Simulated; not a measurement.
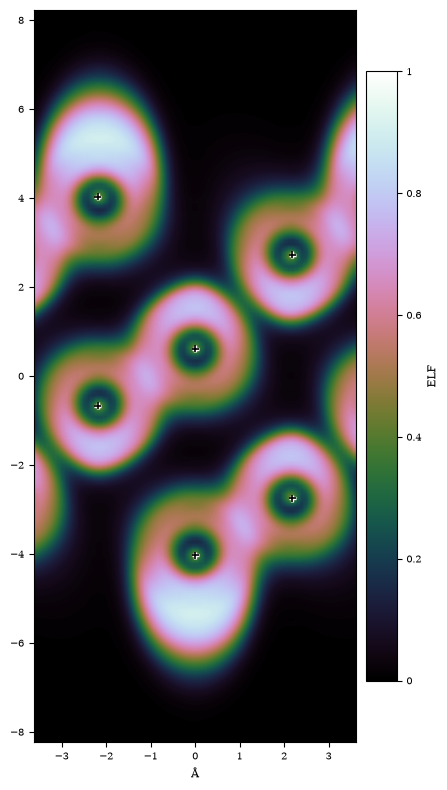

The ELF on a plane through atoms (crosses mark nuclei in the plane).

These are results of an electronic-structure code, DFT PBE+D3(BJ), scalar-relativistic, plane waves, PAW, not measurements.

Candidates:
A. As$_{6}$CO (slab), a = 3.78 Å, b = 3.78 Å, c = 28.16 Å, α = 90.00°, β = 90.00°, γ = 120.00°. 
B. As (slab), a = 3.78 Å, b = 3.78 Å, c = 25.01 Å, α = 90.00°, β = 90.00°, γ = 120.00°. 

Which candidate gave the map?

Answer. Candidate B: As on the (110) plane of the calculation cell, a cut from vacuum to vacuum, which holds As. As–As (2.53 Å): the ELF peaks at about 0.75 between the atoms.

Of two timed runs behind this (PBE+D3(BJ) relaxation), the shorter took 35 s of wall time and the longer 3.1 min, on one thread of Intel Xeon 6975P-C (Granite Rapids). Shared hosts; development build.
